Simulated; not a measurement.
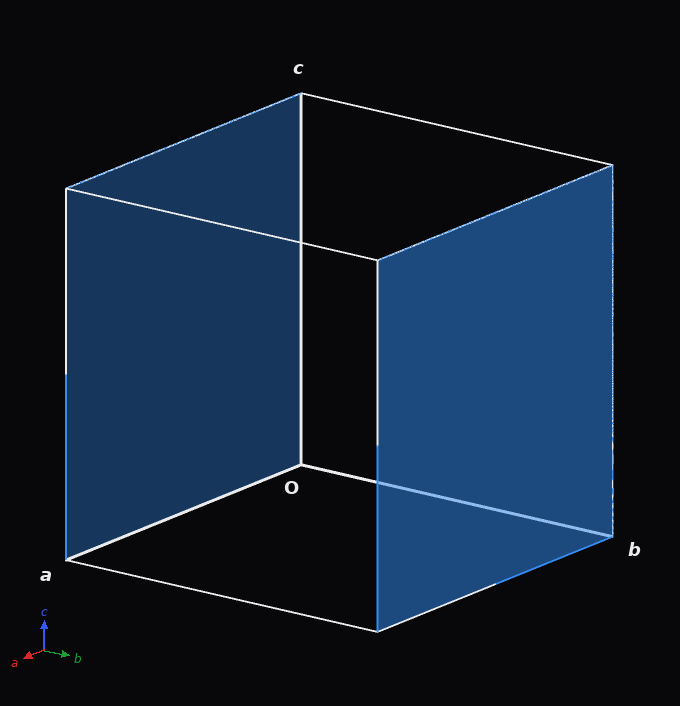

Every member of one family of equally spaced planes, hx + ky + lz = a whole number, that cuts the unit cell is shaded (one member passes through the origin O). Crystal: InP, a calculation's input that goes back to an entry of the Crystallography Open Database (an earlier step may have relaxed or displaced it). The drawing is computed from the coordinates (standard cell, symmetry found to 0.002 Å).

a = 5.459 Å, b = 5.459 Å, c = 5.459 Å, α = 90.00°, β = 90.00°, γ = 90.00°.

Q: Index the planes.

A: (0 1 0); the opposite sign names the same planes. The member next to the origin meets the axes a never, b at 1, c never.

Q: What is the spacing?

A: d = 5.459 Å.

Q: The space group is Fm-3m (No. 225). How many reflections hkl are equivalent to this one (itself included), and does it occur?

A: 6 reflections are equivalent in the Laue class m-3m. The reflection is systematically absent, by the centring.

The PBEsol single point behind this (2 atoms in its input) took 3.3 s of wall time on 4 threads (processor not recorded). The program was a development build.
